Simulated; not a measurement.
Input

```
crystal:
  lattice: { a: 6.063, b: 6.063, c: 6.063, alpha: 90.0, beta: 90.0, gamma: 90.0 }
  space_group: 216
  reduce_to_primitive: true
  atoms:
    - { symbol: I, wyckoff: "4a", position: [0.0, 0.0, 0.0] }
    - { symbol: Cu, wyckoff: "4c", position: [0.25, 0.25, 0.25] }
hamiltonian:
  xc: revpbe
  pseudopotentials: { kind: paw_fr }
magnetization:
  noncollinear: true
  spin_orbit: true
kpoints:
  mp_grid: { grid: [8, 8, 8] }
scf:
  occupations: { method: fermi_dirac, width: 0.1 }
output:
  forces: true
  stress: true
  eigenvalues: true
  write_density: true
  write_potential: true
  elf: true
  volumetric_format: npy
```

Command:

```sh
dft run input.yaml --threads 1 --pin off --max-ram 2560MiB --backend cpu --events-out ev --progress --plain --runs-dir out
```

Below, planes, directions and counts refer to the conventional cell (a = 6.06 Å, b = 6.06 Å, c = 6.06 Å, α = 90.00°, β = 90.00°, γ = 90.00°).

Space group F-43m.

All numbers below come from Kohn-Sham DFT of a periodic cell, revPBE, spin-orbit coupling, built-in PAW.

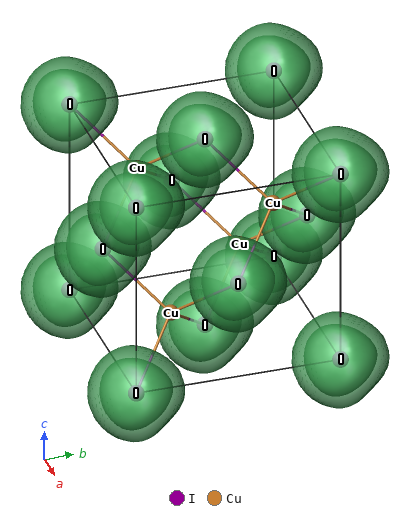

CuI. Isosurface of the ELF at 0.65 (green), seen at an oblique angle. Core shells and regions of very low density are left out. Sticks mark near contacts.

In a PAW calculation such maps are meaningful between the atoms, not at the nuclei.

> Where are the electrons localised?

The ELF exceeds this value in four regions wrapped around I (the valence shell of each), counted in one cell of 8 atoms. Any copies at cell faces, edges or corners count once.

Values along the shortest contacts:
Cu–I (2.63 Å): the ELF is about 0.55 at the midpoint.

> Does the calculation give a band gap?

It is gapped, with a Kohn–Sham gap of 1.1 eV on the k-point mesh (the band edges may lie off the mesh, which would make the gap smaller).

The run behind this (2 atoms in its input) took 30 s of wall time on one thread of Arm Neoverse V1, with a peak memory of 0.52 GiB. The host was shared with other jobs. The program was a development build.
